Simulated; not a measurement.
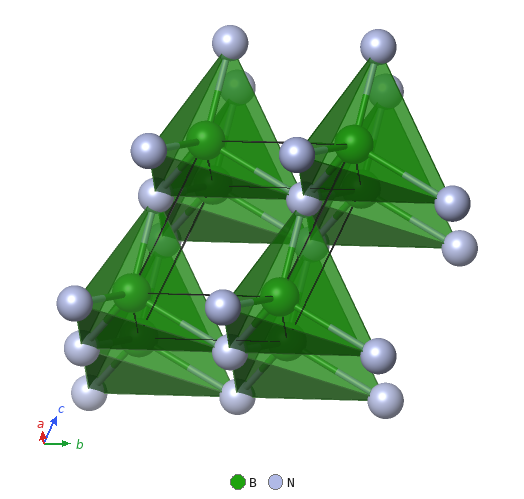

Structure drawing (polyhedral), viewed from a general direction. The lines enclose the simulation cell; boundary atoms appear with their images. Some neighbours outside the box are added.

The input file of the run:
```yaml
crystal:
  lattice:
    - [0.0, 1.813001, 1.813001]
    - [1.813001, 0.0, 1.813001]
    - [1.813001, 1.813001, 0.0]
  atoms:
    - { symbol: B, position: [0.0, 0.0, 0.0] }
    - { symbol: "N", position: [0.8120518135, 0.8120518135, 0.6879481865] }
basis:
  ecutwfc: 420
kpoints:
  mp_grid: { grid: [12, 12, 12] }
hamiltonian:
  xc: pbesol
scf:
  occupations: { method: gaussian, width: 0.02 }
output:
  forces: true
  stress: true
  eigenvalues: true
```
Run as:
```sh
dft run input.yaml --threads 1 --pin off --max-ram 1331MiB --backend cpu --events-out ev --progress --plain --runs-dir out
```

Setup: unnamed code, DFT PBEsol, scalar-relativistic, plane waves, PAW; E_cut = 420 eV, the zone sampled with 12×12×12 points, Gaussian smearing of 0.02 eV, no spin polarisation.

How large a gap does the method give, if there is one?

Answer. A semiconductor at this level, with a gap of 2.45 eV on the k-mesh (the true edges may lie between mesh points, so the gap can be somewhat smaller).

State the hydrostatic pressure.

Answer. The computed pressure is 7.7 GPa (compressed: it would expand). The stress isn't hydrostatic: its largest component is 9.9 GPa in size.

The initial geometry was a structure listed in the Materials Project. The cell was then strained or its atoms displaced on purpose. A calculation with the program used it as input.

At this level of theory the cell isn't at rest (compressed, at 8 GPa and force components up to 4.7 eV/Å), so its distances can differ from those at equilibrium, the more so the softer the solid.

Time and hardware: the PBEsol single point behind this (2 atoms in its input) took 6 s of wall time on one thread (processor not recorded). The program was a development build.
